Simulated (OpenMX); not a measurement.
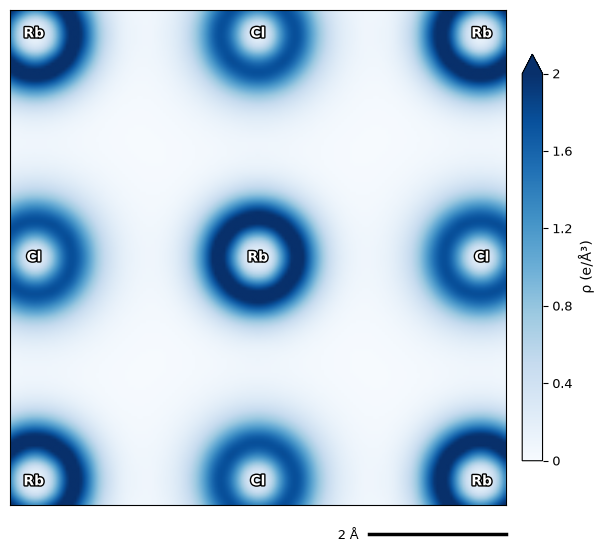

Figure 1: RbCl. Valence electron density on the (010) plane of the conventional cell.

Space group Fm-3m.

These are results of OpenMX Kohn-Sham DFT of a periodic cell, PBE with D4, OpenMX 2013 PBE set in OpenMX, not measurements.

In a pseudopotential calculation such maps are meaningful between the atoms, not at the nuclei.

Input

```
from ase.io import read
from ase.calculators.openmx import OpenMX
from ase.calculators.mixing import SumCalculator
from dftd4.ase import DFTD4

atoms = read('RbCl.cif')

def calculator():
    omx = OpenMX(
        label='RbCl',
        command='openmx',
        nohup=True,
        xc='GGA-PBE',
        kpts=(5, 5, 5),
        system_currentdirectory='./',
        data_path='./DFT_DATA13',
        level_of_fileout=1,
        definition_of_atomic_species=[['Rb', 'Rb11.0-s3p2d2', 'Rb_PBE13'], ['Cl', 'Cl7.0-s2p2d1f1', 'Cl_PBE13']],
        atoms_speciesandcoordinates_unit='Ang',
        atoms_speciesandcoordinates=[['1', 'Rb', '0', '0', '0', 4.5, 4.5], ['2', 'Rb', '0', '0', '0', 4.5, 4.5], ['3', 'Rb', '0', '0', '0', 4.5, 4.5], ['4', 'Rb', '0', '0', '0', 4.5, 4.5], ['5', 'Cl', '0', '0', '0', 3.5, 3.5], ['6', 'Cl', '0', '0', '0', 3.5, 3.5], ['7', 'Cl', '0', '0', '0', 3.5, 3.5], ['8', 'Cl', '0', '0', '0', 3.5, 3.5]],
        scf_spinpolarization='off',
        scf_electronictemperature=580.226,
        scf_energycutoff=300.0,
        scf_maxiter=100,
        scf_eigenvaluesolver='band',
        scf_mixing_type='rmm-diisk',
        scf_init_mixing_weight=0.05,
        scf_min_mixing_weight=0.001,
        scf_max_mixing_weight=0.3,
        scf_mixing_history=25,
        scf_mixing_startpulay=8,
        scf_criterion=1e-08,
        band_dispersion=True,
        band_nkpath=6,
        band_kpath=[['16', '0.000000', '0.000000', '0.000000', '0.000000', '0.500000', '0.000000', 'G', 'X'], ['16', '0.000000', '0.500000', '0.000000', '0.500000', '0.500000', '0.000000', 'X', 'M'], ['22', '0.500000', '0.500000', '0.000000', '0.000000', '0.000000', '0.000000', 'M', 'G'], ['27', '0.000000', '0.000000', '0.000000', '0.500000', '0.500000', '0.500000', 'G', 'R'], ['22', '0.500000', '0.500000', '0.500000', '0.000000', '0.500000', '0.000000', 'R', 'X'], ['16', '0.500000', '0.500000', '0.000000', '0.500000', '0.500000', '0.500000', 'M', 'R']],
    )
    return SumCalculator([omx, DFTD4(method='pbe')])

atoms.calc = calculator()
print('forces_eV_A', atoms.get_forces().round(6).tolist())
print('energy_eV', round(atoms.get_potential_energy(), 6))
print('dispersion_eV', round(atoms.calc.mixer.calcs[1].get_potential_energy(atoms), 6))
```

Command:

```sh
python run.py > run.log
```

Below, planes, directions and counts refer to the conventional cell (a = 6.55 Å, b = 6.55 Å, c = 6.55 Å, α = 90.00°, β = 90.00°, γ = 90.00°).

### Describe what can be read from this map.

- Atoms in the plane: Rb and Cl.
- Rb–Cl (3.27 Å): ρ is about 0.08 e/Å³ halfway.
- Between the atoms the lowest density in this plane is 0.01 e/Å³.

Run time: the PBE+D4 band structure behind this (8 atoms in its input) took 7.6 min of wall time on one thread of Arm Neoverse V2. The host was shared with other jobs.
